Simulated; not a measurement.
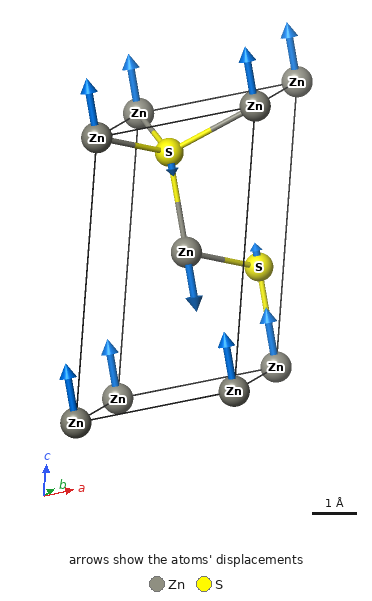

One vibrational mode of solid ZnS at the zone centre of a doubled cell. The blue arrows are the displacements of the atoms (eigenvector over the root of the mass), of arbitrary overall length and sign. A ball-and-stick model of the cell of the calculation, seen slightly off an axis.

These are results of DFT PBEsol, scalar-relativistic, plane waves, PAW, not measurements. (plane-wave cutoff 420 eV; k-point mesh 12 × 12 × 8; occupations gaussian; smearing width 0.05 eV; no spin polarisation)

Frequencies are those without the non-analytic (LO–TO) term.

What mode is this, and where does it lie in the spectrum?

Answer. This is a non-degenerate mode at 195 cm⁻¹, level 2 of 5, counted from below (the three translations aside). All motion is along [1 1 −3] of the drawn cell; atoms of one kind move against one another, with no net shift of any sublattice; the kinetic energy is shared as Zn 96 %, S 4 %. It changes sign from one half of the doubled cell to the other: it belongs to the zone boundary, q = (0, 0, 1/2) in the reciprocal vectors of the undoubled cell.

Timing: the PBEsol phonon run behind this took 5.4 min (wall time) on 2 threads of Arm Neoverse V1, with a peak memory of 1.2 GiB. Launch command: `dft run input.yaml --threads 2 --pin off --max-ram 5120MiB --backend cpu --events-out ev --progress --plain --runs-dir out`. The host was shared with other jobs. The program was a development build.
